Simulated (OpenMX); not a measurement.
**Na: 7 runs along one coordinate**

System: Na (Im-3m, 1 atom in the cell).
Method: Kohn-Sham DFT of a periodic cell, PBE, OpenMX 2013 PBE set, no spin polarisation (OpenMX 3.8.5).

The 7 runs differ only in the geometry, by an even scaling of the cell at fixed fractional positions. The structure derives from an entry of the Crystallography Open Database.

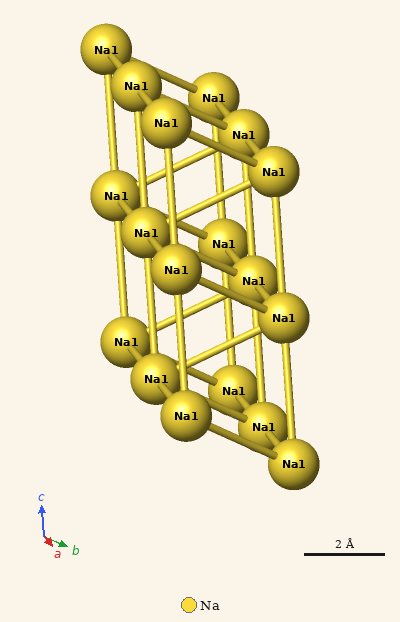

Figure 1. The structure of run 4 (ball-and-stick view of the cell of the calculation, repeated 2 × 1 × 2, seen slightly off an axis; atoms are numbered from 1 in the order of the input). An atom can appear more than once, as a periodic image.

## Input of run 4
```
System.CurrrentDirectory             ./
System.Name                          Na
DATA.PATH                            ./DFT_DATA13
level.of.stdout                      1
level.of.fileout                     0
Species.Number                       1
<Definition.of.Atomic.Species
  Na  Na9.0-s3p2             Na_PBE13
Definition.of.Atomic.Species>

Atoms.Number                         1
Atoms.SpeciesAndCoordinates.Unit     FRAC
<Atoms.SpeciesAndCoordinates
    1  Na    0.0000000000    0.0000000000    0.0000000000   4.500  4.500
Atoms.SpeciesAndCoordinates>

Atoms.UnitVectors.Unit               Ang
<Atoms.UnitVectors
    -2.1410000000    2.1410000000    2.1410000000
     2.1410000000   -2.1410000000    2.1410000000
     2.1410000000    2.1410000000   -2.1410000000
Atoms.UnitVectors>

scf.XcType                           GGA-PBE
scf.SpinPolarization                 off
scf.ElectronicTemperature            580.226
scf.energycutoff                     500.0
scf.maxIter                          100
scf.EigenvalueSolver                 band
scf.Kgrid                            9 9 9
scf.Mixing.Type                      rmm-diisk
scf.Init.Mixing.Weight               0.05
scf.Min.Mixing.Weight                0.001
scf.Max.Mixing.Weight                0.3
scf.Mixing.History                   25
scf.Mixing.StartPulay                8
scf.criterion                        1.0e-8
scf.stress.tensor                    on
MD.Type                              nomd
Band.dispersion                      on
Band.Nkpath                          6
<Band.kpath
   17   0.000000  0.000000  0.000000    0.500000 -0.500000  0.500000  G H
   12   0.500000 -0.500000  0.500000    0.000000  0.000000  0.500000  H N
   12   0.000000  0.000000  0.500000    0.000000  0.000000  0.000000  N G
   15   0.000000  0.000000  0.000000    0.250000  0.250000  0.250000  G P
   15   0.250000  0.250000  0.250000    0.500000 -0.500000  0.500000  P H
    9   0.250000  0.250000  0.250000    0.000000  0.000000  0.500000  P N
Band.kpath>
```

Command:
```bash
openmx Na.dat -nt 1 > Na.std
```

Run 6 has the same physical settings and fractional positions; its lattice vectors (Å) are:
```
  -2.169174    2.169174    2.169174
   2.169174   -2.169174    2.169174
   2.169174    2.169174   -2.169174
```

## Results, with one run withheld

```tsv
run	volume per atom (Å³)	free energy per atom, from the lowest run given (meV)
1	36.901	0.76
2	37.686	0.00
3	38.471	0.14
4	39.256	1.12
5	40.041	2.69
6	40.827	?
7	41.612	7.73
```

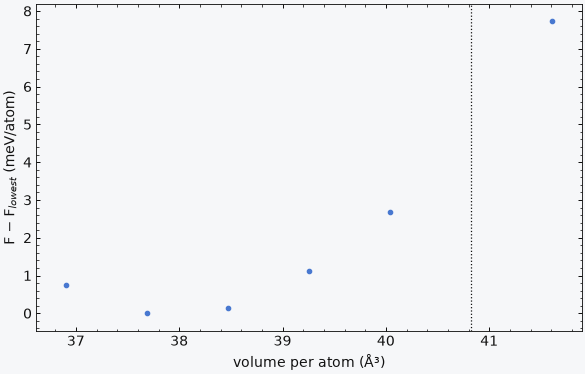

Figure 2. Free energy per atom of the runs given; the dotted line marks run 6.

Fit the runs given and predict run 6.

A cubic polynomial in V^(−2/3) (the Birch–Murnaghan form), fitted to the 6 runs given, misses them by at most 0.03 meV per atom. With x = V^(−2/3) − 0.08704 Å⁻², it reads F = 0.62429 − 864.46 x + 2.788e+05 x² + 1.8838e+06 x³ (meV per atom). At run 6 it gives 4.95 meV per atom, and the run itself gives 4.91. The fit has its minimum at 37.940 Å³ per atom, where V d²F/dV² gives 8.46 GPa: the bulk modulus at this level, since symmetry fixes the shape and the positions.

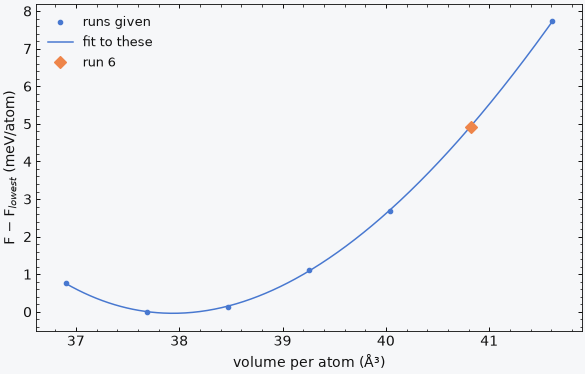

Figure 3. The fit and the withheld run.

## Some lines of the output (run 6)
```
[...]
  Cell_Volume =    275.511568887716 (Bohr^3)
        Total energy (Hartree) at MD = 1
   kloop=0
   kloop=1
   kloop=364
```

Notes: With a small basis of atomic orbitals these values can differ much from converged plane-wave results.

Wall times: PBE single point (6 runs), 37 to 52 s each; PBE band structure, 55 s. They ran on one thread of Intel Xeon Platinum 8259CL (Skylake/Cascade Lake). The times give a sense of scale, and aren't a controlled comparison. The hosts were shared with other jobs, which can slow a run.
